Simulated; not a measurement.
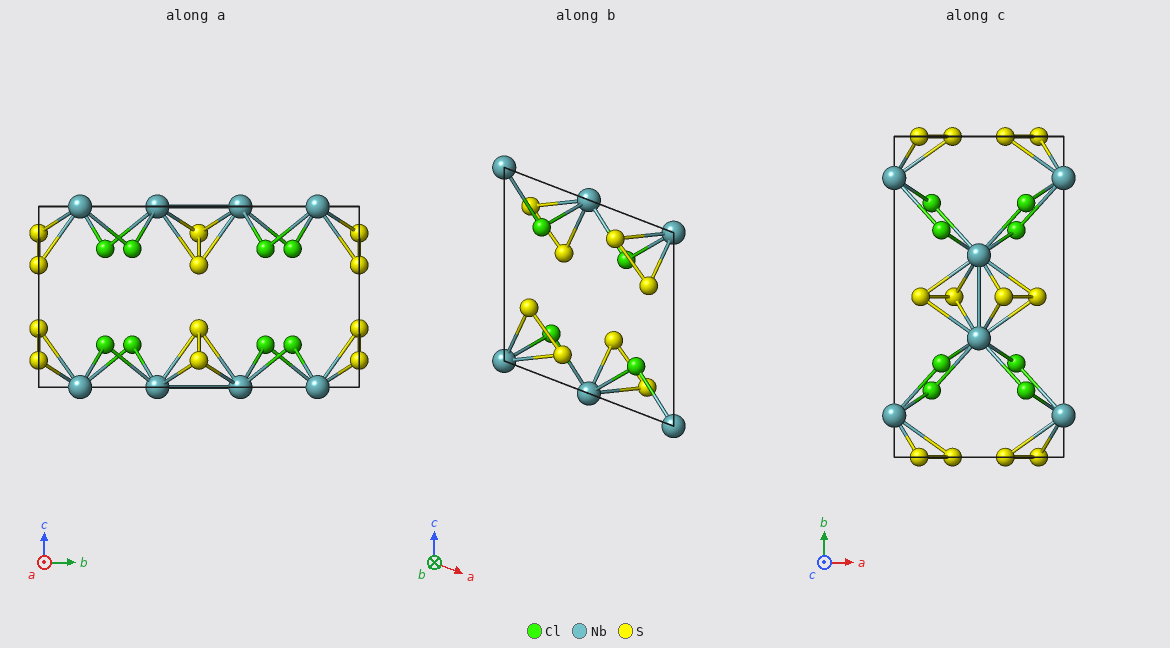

The figure gives a ball-and-stick picture of the atoms, viewed along the a axis, along the b axis and along the c axis. The lines enclose the conventional unit cell; boundary atoms appear with their images.

The cell is given by a = 6.360 Å, b = 11.236 Å, c = 6.781 Å, α = 90.00°, β = 111.06°, γ = 90.00°.

Treated as bonds: Cl–Nb up to 3.31 Å, Nb–Nb up to 3.02 Å, Nb–S up to 3.17 Å, S–S up to 2.44 Å (cut-off distances).

The composition is NbS2Cl2.

**What lattice type does the structure have?**

Base-centred monoclinic.

**Determine the space group.**

C2/m (No. 12), with Cl on 8j, Nb on 4g, S on 4i and S on 4i.

**To which atoms is each Cl bonded?**

Each Cl has two Nb in a bent arrangement at about 2.6 Å.

**Describe the bonded network.**

The contacts within bonding distance build NbS2Cl2 layers parallel to (001).

Note that this is a structure as deposited in the Crystallography Open Database, scaled to 104.0 % of the listed volume, and that it hasn't been relaxed. It went into a calculation with the program.

Timing: the run behind this (10 atoms in its input) needed 81 s of wall time on one thread (processor not recorded). The program was a development build.
